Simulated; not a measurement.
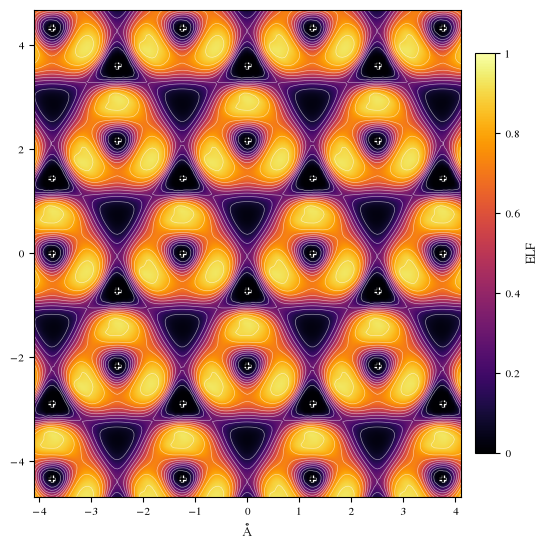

The ELF on a plane through atoms (crosses mark nuclei in the plane).

These are results of an electronic-structure code, Kohn-Sham DFT of a periodic cell, r2SCAN, built-in PAW, not measurements.

Candidates:
A. BN, a = 2.50 Å, b = 6.99 Å, c = 4.33 Å, α = 90.00°, β = 90.00°, γ = 90.00°. Space group Fmm2; a cell that goes back to a database of computed crystals (as listed there, or changed since), not necessarily the ambient phase.
B. Al2O3, a = 3.02 Å, b = 3.02 Å, c = 7.57 Å, α = 90.00°, β = 90.00°, γ = 120.00°. Space group P-3m1; a cell that goes back to a database of computed crystals (as listed there, or changed since), not necessarily the ambient phase; not relaxed (largest force 0.4 eV/Å); computed pressure about −6 GPa in this cell.
C. ZrO2, a = 5.26 Å, b = 5.07 Å, c = 5.08 Å, α = 90.00°, β = 90.00°, γ = 90.00°. Space group Pca2₁; computed pressure about 3 GPa in this cell.

### Which system is this?

Candidate A: BN on the (010) plane of the conventional cell, which holds N and B. B–N (1.44 Å): the ELF peaks at about 0.95 between the atoms, as expected for a shared but strongly polarised pair.

Time and hardware: 3 timed runs behind this (r2SCAN band structure; inputs of 2 to 12 atoms) needed 9.9 to 45 s of wall time each, on 1 to 4 threads of Intel Xeon at 2.3 GHz or Intel Xeon at 2.7 GHz. The hosts were shared, and the program was a development build.
